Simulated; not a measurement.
# Two runs on SiC

System: SiC (P6₃mc, 4 atoms in the cell).
Method of run 1: Kohn-Sham DFT of a periodic cell, PBE with D4, unnamed-code PAW, no spin polarisation (unnamed code).

The structure derives from an entry of the Crystallography Open Database. Text and figures count atoms from 1; the logs count them from 0 in places.

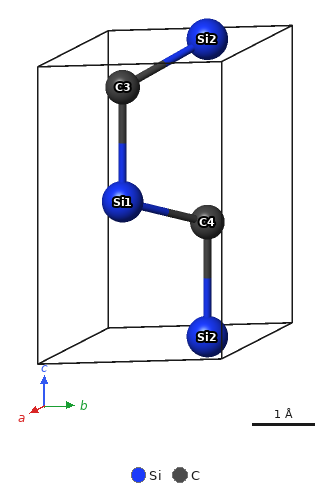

**Figure 1.** The input geometry (ball-and-stick view of the cell of the calculation, seen slightly off an axis; atoms are numbered from 1 in the order of the input).

Input file, run 1:
```yaml
crystal:
  lattice:
    - [3.0132068704, 0.0, 0.0]
    - [-1.5066034352, 2.6095136966, 0.0]
    - [0.0, 0.0, 4.9449506768]
  atoms:
    - { symbol: Si, position: [0.6666666667, 0.3333333333, 0.5] }
    - { symbol: Si, position: [0.3333333333, 0.6666666667, 0.0] }
    - { symbol: C, position: [0.6666666667, 0.3333333333, 0.885] }
    - { symbol: C, position: [0.3333333333, 0.6666666667, 0.385] }
hamiltonian:
  xc: pbe
  pseudopotentials: { kind: paw }
  dispersion: d4
kpoints:
  mp_grid: { grid: [10, 10, 5] }
scf:
  occupations: { method: fermi_dirac, width: 0.05 }
output:
  forces: true
  stress: true
  eigenvalues: true
```

Launched with:
```bash
dft run input.yaml --threads 2 --pin off --max-ram 5120MiB --backend cpu --events-out ev --progress --plain --runs-dir out
```

Hardware: 2 threads of Arm Neoverse V2, 24 GiB of memory available, shared host.

Output, shortened to warnings, some set-up lines, iterations and results (run 1):
```
Basis set: ecut = 420 eV, 749 PW (Γ), exchange–correlation on 48×48×72 points (8 copies of the dense FFT grid, shifted against one another)
Symmetry: 12 space group operations
k-points: 42 of 500 (time reversal used)
Initial density: superposition of atomic densities (neutral atoms: chi_scale 0, normalization atom), corrected by the library's trained network
[...]
SCF iter   1: F=—  HF=-1775.477989 eV  |F-HF|=—  |Δ(HF+E_count)|=         —  Δρ=2.14e-3  dr2=1.69e-3  ethr=1.77e-3  ⟨swp⟩=5.2  Hψ=3315  notcnv=0
SCF iter   2: F=—  HF=-1775.478142 eV  |F-HF|=—  |Δ(HF+E_count)|=   1.53e-4  Δρ=8.05e-4  dr2=1.18e-4  ethr=1.05e-5  ⟨swp⟩=2.4  Hψ=1184  notcnv=0
SCF iter   3: F=—  HF=-1775.478198 eV  |F-HF|=—  |Δ(HF+E_count)|=   5.53e-5  Δρ=3.67e-4  dr2=2.04e-5  ethr=7.36e-7  ⟨swp⟩=2.3  Hψ=821  notcnv=0
SCF iter   4: F=—  HF=-1775.478185 eV  |F-HF|=—  |Δ(HF+E_count)|=   1.22e-5  Δρ=1.30e-4  dr2=2.78e-6  ethr=1.27e-7  ⟨swp⟩=2.7  Hψ=835  notcnv=0
SCF iter   5: F=-1775.478190 eV  HF=-1775.478189 eV  |F-HF|=9.60e-8  |Δ(HF+E_count)|=   4.02e-6  Δρ=2.30e-5  dr2=9.44e-8  ethr=1.74e-8  ⟨swp⟩=2.5  Hψ=805  notcnv=0
SCF iter   6: F=-1775.478190 eV  HF=-1775.478190 eV  |F-HF|=5.70e-10  |Δ(HF+E_count)|=   1.09e-7  Δρ=2.53e-6  dr2=1.26e-9  ethr=5.90e-10  ⟨swp⟩=2.7  Hψ=1941  notcnv=0
SCF 1 converged in 6 iterations: F = -1775.478190 eV  dr2 = 1.26e-9
SCF converged after 6 iterations
Free energy (F): -1775.478190 eV
Harris-Foulkes:  -1775.478190 eV  (|F-HF|=5.70e-10)
Internal energy: -1775.478190 eV  (E = F + TS)
E sigma→0 (E₀):  -1775.478190 eV
Fermi energy:    11.739989 eV
--- Per-component energies (eV) ---
  E_band       = 67.627334
  E_kinetic    = 278.687515
  E_local      = -203.603693  (includes V_loc(G=0)·N_el)
  E_nonlocal   = 105.404166
  E_hartree    = 64.027468
  E_xc         = -213.413352
  E_vxc        = -221.865268  (∫ρ·V_xc dr)
  E_paw        = -1224.774559  (= ΣΔE_a)
  E_vpaw       = -19.050653  (= ΣTr[D̂ρ^β])
  E_aug_tail   = 0.000029  (compensation charges beyond the density's cutoff)
  E_ewald      = -580.419505
  E_disp       = -1.386260  (pairwise vdW)
  E_smearing   = -0.000000  (= −TS)
  E_closure    = -0.000000  (closes the sum)
  Σ components = -1775.478190   (vs F -1775.478190, Δ=0.00e0)
--- Forces (eV/Å), atoms counted from 1 ---
  atom   1  Si    -0.00000000     0.00000000     0.84716915
  atom   2  Si    -0.00000000    -0.00000000     0.84716915
  atom   3  C      0.00000000     0.00000000    -0.84717947
  atom   4  C     -0.00000000    -0.00000000    -0.84717947
  max |Σ_I F_I| component: 2.06e-5 eV/Å
--- Stress (GPa, compression-positive) ---
       17.230428       0.000000      -0.000000
        0.000000      17.230428      -0.000000
        0.000000       0.000000       9.740666
  P = ⅓ Tr σ = 14.7338 GPa (147.338 kbar)
```

The input of run 2 differs as follows (lines with − go, lines with + come):
```diff
-  pseudopotentials: { kind: paw }
-  dispersion: d4
+  pseudopotentials: { kind: paw, source: jth }
```

What does this change do to the results?

The total energies belong to different models, so their difference says nothing on which is more stable or more accurate. The pressure goes from 14.73 to 18.80 GPa. The SCF takes 8 iterations against 6. The default cutoff goes from 420 to 780 eV with the change. The plane waves at Γ go from 749 to 1919. The two runs start from different initial densities, which also moves the count.

Output, shortened to warnings, some set-up lines, iterations and results (run 2):
```
Warning: [file] the checks of this Si dataset prove no rule for summing its radial tables, as where they were carried onto another mesh than they were made on, and Gregory's rule is taken, under which a leading mesh point left out moves its sums only by what lay on the interval it spanned. That does not make them correct, and they differ from Quantum ESPRESSO's on this file; a re-export a …
Warning: [file] the checks of this C dataset prove no rule for summing its radial tables, as where they were carried onto another mesh than they were made on, and Gregory's rule is taken, under which a leading mesh point left out moves its sums only by what lay on the interval it spanned. That does not make them correct, and they differ from Quantum ESPRESSO's on this file; a re-export a fraction …
Basis set: ecut = 780 eV, 1919 PW (Γ), exchange–correlation on 80×80×128 points (8 copies of the dense FFT grid, shifted against one another)
Symmetry: 12 space group operations
k-points: 42 of 500 (time reversal used)
Initial density: superposition of atomic densities (chi_scale 0.1, normalization cell, long waves kept (reshape's long-wave potential 0.00 eV rms))
[...]
SCF iter   1: F=—  HF=-1777.382707 eV  |F-HF|=—  |Δ(HF+E_count)|=         —  Δρ=1.54e-1  dr2=1.08e1  ethr=3.10e-3  ⟨swp⟩=8.0  Hψ=4636  notcnv=0
SCF iter   2: F=—  HF=-1774.078296 eV  |F-HF|=—  |Δ(HF+E_count)|=    3.30e0  Δρ=4.84e-2  dr2=5.12e-1  ethr=3.10e-3  ⟨swp⟩=5.1  Hψ=1873  notcnv=0
SCF iter   3: F=—  HF=-1773.963727 eV  |F-HF|=—  |Δ(HF+E_count)|=   1.15e-1  Δρ=1.99e-2  dr2=7.69e-2  ethr=3.10e-3  ⟨swp⟩=2.6  Hψ=1120  notcnv=0
SCF iter   4: F=—  HF=-1773.962126 eV  |F-HF|=—  |Δ(HF+E_count)|=   1.60e-3  Δρ=1.83e-3  dr2=7.99e-4  ethr=4.81e-4  ⟨swp⟩=2.0  Hψ=683  notcnv=0
SCF iter   5: F=—  HF=-1773.963106 eV  |F-HF|=—  |Δ(HF+E_count)|=   9.81e-4  Δρ=2.52e-4  dr2=7.78e-6  ethr=4.99e-6  ⟨swp⟩=3.8  Hψ=1208  notcnv=0
SCF iter   6: F=—  HF=-1773.962111 eV  |F-HF|=—  |Δ(HF+E_count)|=   9.96e-4  Δρ=5.74e-5  dr2=7.20e-7  ethr=4.87e-8  ⟨swp⟩=4.1  Hψ=1419  notcnv=0
SCF iter   7: F=—  HF=-1773.962107 eV  |F-HF|=—  |Δ(HF+E_count)|=   3.27e-6  Δρ=1.81e-5  dr2=6.58e-8  ethr=6.25e-10  ⟨swp⟩=11.5  Hψ=4386  notcnv=0
SCF iter   8: F=-1773.962106 eV  HF=-1773.962106 eV  |F-HF|=1.49e-7  |Δ(HF+E_count)|=   1.30e-6  Δρ=5.21e-6  dr2=4.00e-9  ethr=4.11e-10  ⟨swp⟩=7.6  Hψ=2726  notcnv=0
SCF 1 converged in 8 iterations: F = -1773.962106 eV  dr2 = 4.00e-9
SCF converged after 8 iterations
Free energy (F): -1773.962106 eV
Harris-Foulkes:  -1773.962106 eV  (|F-HF|=1.49e-7)
Internal energy: -1773.962106 eV  (E = F + TS)
E sigma→0 (E₀):  -1773.962106 eV
Fermi energy:    11.787748 eV
--- Per-component energies (eV) ---
  E_band       = 67.979542
  E_kinetic    = 283.585670
  E_local      = -184.990742  (includes V_loc(G=0)·N_el)
  E_nonlocal   = 81.164199
  E_hartree    = 63.751236
  E_xc         = -253.983904
  E_vxc        = -223.072413  (∫ρ·V_xc dr)
  E_paw        = -1183.069079  (= ΣΔE_a)
  E_vpaw       = -16.210019  (= ΣTr[D̂ρ^β])
  E_aug_tail   = 0.000018  (compensation charges beyond the density's cutoff)
  E_ewald      = -580.419505
  E_smearing   = -0.000000  (= −TS)
  E_closure    = 0.000000  (closes the sum)
  Σ components = -1773.962106   (vs F -1773.962106, Δ=0.00e0)
--- Forces (eV/Å), atoms counted from 1 ---
  atom   1  Si     0.00000000     0.00000000     0.84921020
  atom   2  Si     0.00000000    -0.00000000     0.84921020
  atom   3  C      0.00000000     0.00000000    -0.84941450
  atom   4  C     -0.00000000    -0.00000000    -0.84941450
  max |Σ_I F_I| component: 4.09e-4 eV/Å
--- Stress (GPa, compression-positive) ---
       21.294484       0.000000       0.000000
       -0.000000      21.294484      -0.000000
        0.000000       0.000000      13.807364
  P = ⅓ Tr σ = 18.7988 GPa (187.988 kbar)
```

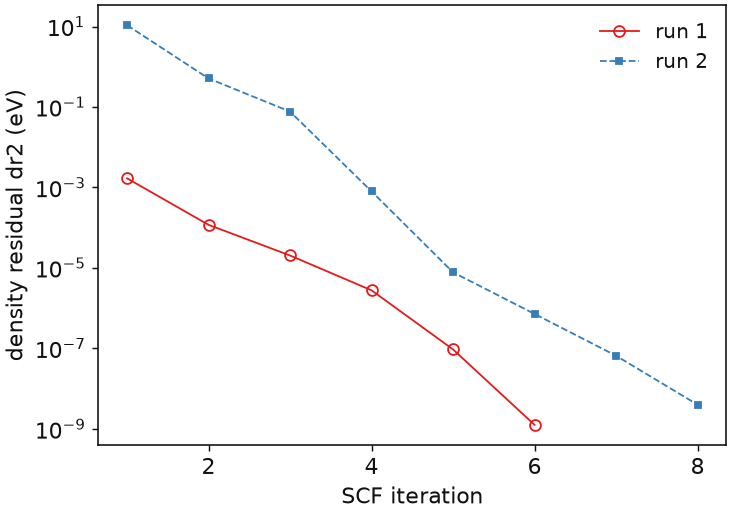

**Figure 2.** Convergence of the two runs: density residual dr2 against the SCF iteration. Run 1 takes 6 iterations in all, and run 2 takes 8.

The two runs side by side:

| quantity | run 1 | run 2 |
| --- | --- | --- |
| outcome | converged | converged |
| free energy per atom (eV) | −443.8695 | −443.4905 |
| gap on the mesh (eV) | 2.38 | 2.38 |
| pressure (GPa) | 14.73 | 18.80 |
| largest force (eV/Å) | 0.847 | 0.849 |
| SCF iterations | 6 | 8 |
| irreducible k-points | 42 | 42 |
| plane waves at Γ | 749 | 1919 |
| wall time (shared host) | 1.3 s | 3.2 s |

For run 1: The cell is under a pressure of 14.7 GPa at this level, so it is not at its volume of zero pressure. For run 2: The cell is under a pressure of 18.8 GPa at this level, so it is not at its volume of zero pressure.
